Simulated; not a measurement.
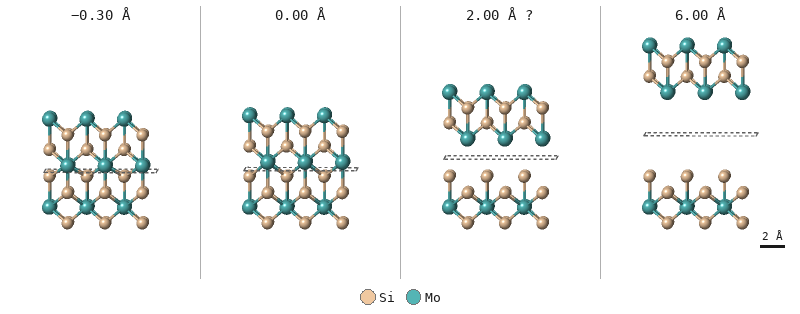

A scan of crystalline Si₂Mo (I4/mmm): the crystal is pulled apart rigidly along the normal of the (0 0 1) plane of the conventional cell, at a cut between a plane of Si below and one of Mo above, 1.30 Å apart. One cut stands in each cell, which starts 15.7 Å high; nothing is relaxed, and the dashed outline marks the cut. The picture is a ball-and-stick view of the layers on both sides of the cut, seen from the side, nearly along the cut plane.

These are results of DFT PBE, scalar-relativistic, plane waves, PAW, not measurements. Settings: plane-wave cutoff 420 eV; k-point mesh 14 × 14 × 3; occupations gaussian; smearing width 0.15 eV; no spin polarisation. Energies (free energies at the smearing named) are counted from the relaxed crystal.

```json
{"opening (Å)": "−0.30", "ΔE per area (J/m²)": "1.37"}
{"opening (Å)": "−0.15", "ΔE per area (J/m²)": "0.29"}
{"opening (Å)": "0.00", "ΔE per area (J/m²)": "0.00"}
{"opening (Å)": "0.25", "ΔE per area (J/m²)": "0.54"}
{"opening (Å)": "0.50", "ΔE per area (J/m²)": "1.64"}
{"opening (Å)": "0.75", "ΔE per area (J/m²)": "2.82"}
{"opening (Å)": "1.00", "ΔE per area (J/m²)": "3.88"}
{"opening (Å)": "1.50", "ΔE per area (J/m²)": "5.45"}
{"opening (Å)": "2.00", "ΔE per area (J/m²)": "?"}
{"opening (Å)": "3.00", "ΔE per area (J/m²)": "6.90"}
{"opening (Å)": "4.50", "ΔE per area (J/m²)": "7.05"}
{"opening (Å)": "6.00", "ΔE per area (J/m²)": "7.07"}
```

### Fill in the missing row.

A straight line between the two neighbours gives 5.93 J/m². A cubic through the four nearest rows (1.00, 1.50, 3.00, 4.50) gives, with Lagrange weights, (−0.3571)(3.88) + (1.1111)(5.45) + (0.2778)(6.90) + (−0.0317)(7.05) = 6.36 J/m². The calculation gives 6.31 J/m², so the cubic is 0.05 J/m² too high and the straight line 0.38 J/m² too low, as the curve bends downwards here.

The whole profile:

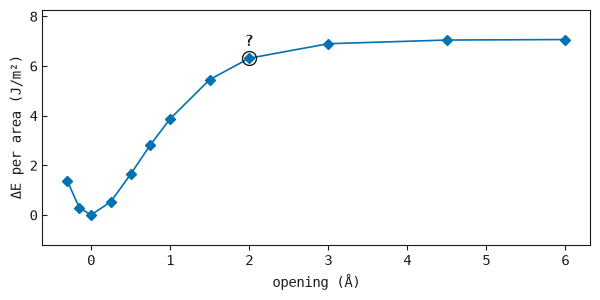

Run times: 12 of the runs behind this (PBE single point; inputs of 12 atoms) needed 11 to 33 s of wall time each (median 21 s), on 2 threads of virtual AMD Turin (Zen 5). Launch command: `dft run input.yaml --threads 2 --pin off --max-ram 5120MiB --backend cpu --events-out ev --progress --plain --runs-dir out`. The hosts were shared, so the times are rough. The program was a development build.
